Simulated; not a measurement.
A periodic structure is given below.

```
Cu F
1.0
     3.32195    0.00000    0.00000
     0.00000    4.54267    0.00000
    -2.78851    0.00000    4.56162
Cu F
2 4
Direct
  0.00000 0.00000 0.00000
  0.00000 0.50000 0.50000
  0.25600 0.30000 0.30000
  0.74400 0.80000 0.20000
  0.74400 0.70000 0.70000
  0.25600 0.20000 0.80000
```

> Give a crystallographic description of this input.

The formula is CuF2. The structure has P2_1/c (No. 14) symmetry and a primitive monoclinic lattice. The cell comprises 2 formula units: 2 Cu, 4 F. Cu is linked to six F in a distorted octahedral arrangement at 1.91 to 2.31 Å. Each F has three Cu at 1.91 to 2.31 Å. The bonds build a three-dimensional framework.

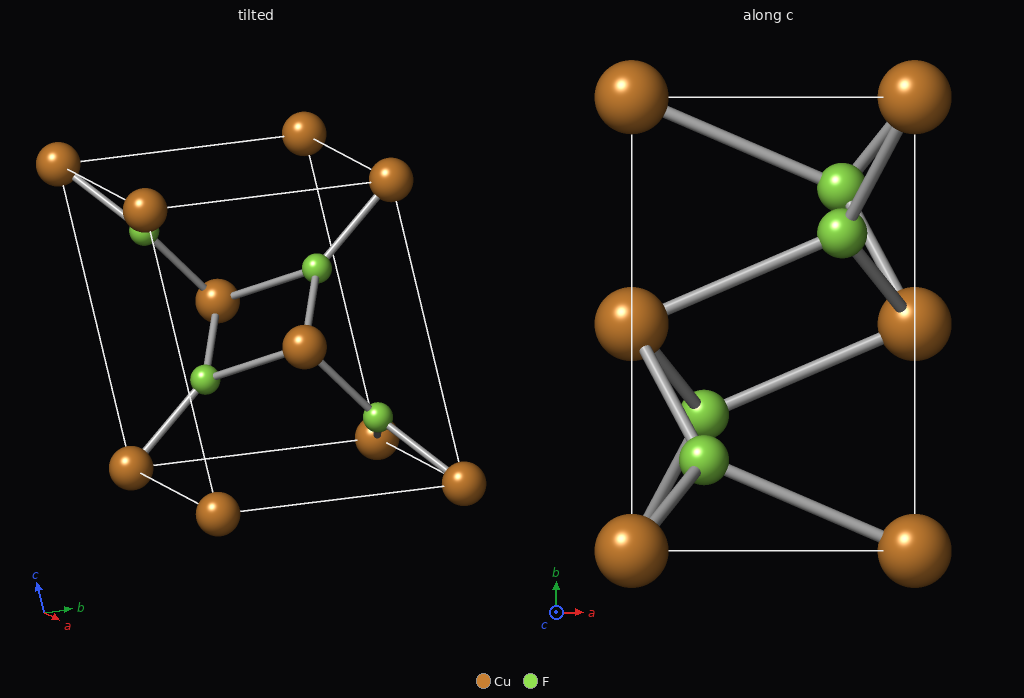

View slightly off an axis and along the c axis, drawn as a ball-and-stick model. One conventional unit cell is framed, with atoms on its boundary repeated.

Provenance: a structure as deposited in the Crystallography Open Database, scaled to 100.2 % of the listed volume; not relaxed. The program was used for an electronic-structure calculation on it.

Run time: the run behind this (12 atoms in its input) needed 2.5 min of wall time on 2 threads (processor not recorded). Command: `dft run input.yaml --threads 2 --pin off --max-ram 5120MiB --backend cpu --events-out ev --progress --plain --runs-dir out`. The program was a development build.
